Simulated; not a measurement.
This input was run:

```yaml
crystal:
  lattice:
    - [3.45811539, 0.0, 0.0]
    - [0.0, 3.45811539, 0.0]
    - [0.0, 0.0, 3.45811539]
  atoms:
    - { symbol: "Y", position: [0.0, 0.0, 0.0] }
    - { symbol: Cu, position: [0.5, 0.5, 0.5] }
hamiltonian:
  xc: pbesol
  pseudopotentials: { kind: paw }
kpoints:
  mp_grid: { grid: [6, 6, 6] }
  band_path:
    path:
      - [[0.0, 0.0, 0.0], [0.0, 0.5, 0.0], [0.5, 0.5, 0.0], [0.0, 0.0, 0.0], [0.5, 0.5, 0.5], [0.0, 0.5, 0.0]]
      - [[0.5, 0.5, 0.0], [0.5, 0.5, 0.5]]
    npoints: 14
scf:
  occupations: { method: fermi_dirac, width: 0.05 }
  n_extra_bands: 6
output:
  forces: true
  stress: true
  eigenvalues: true
  fatbands: false
```

System: CsCl-type YCu, space group Pm-3m (No. 221), 2 atoms in the cell.

Method: PBEsol, built-in PAW, no spin polarisation, no spin-orbit coupling, 6×6×6 k mesh, 420 eV cutoff, Fermi-Dirac smearing of 0.05 eV.

Predict the main features of the band structure. The path is Γ–X–M–Γ–R–X|M–R.

A metal: 2 bands cross the Fermi level along this path. Bands cross the Fermi level on every line of the path. At X the nearest levels lie 1.95 eV below and 0.45 eV above the Fermi level.

The PAW data sets were made with another functional. The k mesh is thin for a metal, so its Fermi level is uncertain. The cell comes from a database of computed structures, and whether it is the stable form of this composition wasn't checked.

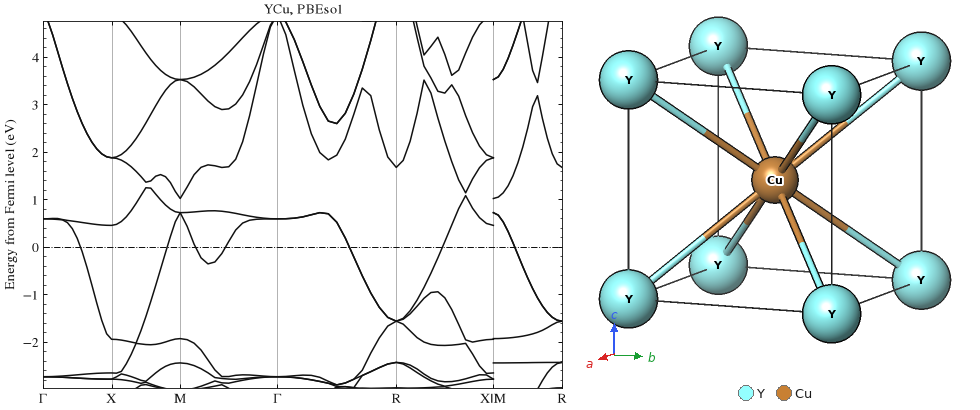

Band structure, beside the structure. Energies are counted from the Fermi level.

The PBEsol band structure behind this (2 atoms in its input) took 1.3 s of wall time on 2 threads of Arm Neoverse V2, with a peak memory of 0.3 GiB. Command: `dft run input.yaml --threads 2 --pin off --max-ram 5632MiB --backend cpu --events-out ev --progress --plain --runs-dir out`. The host was shared, and the program was a development build.
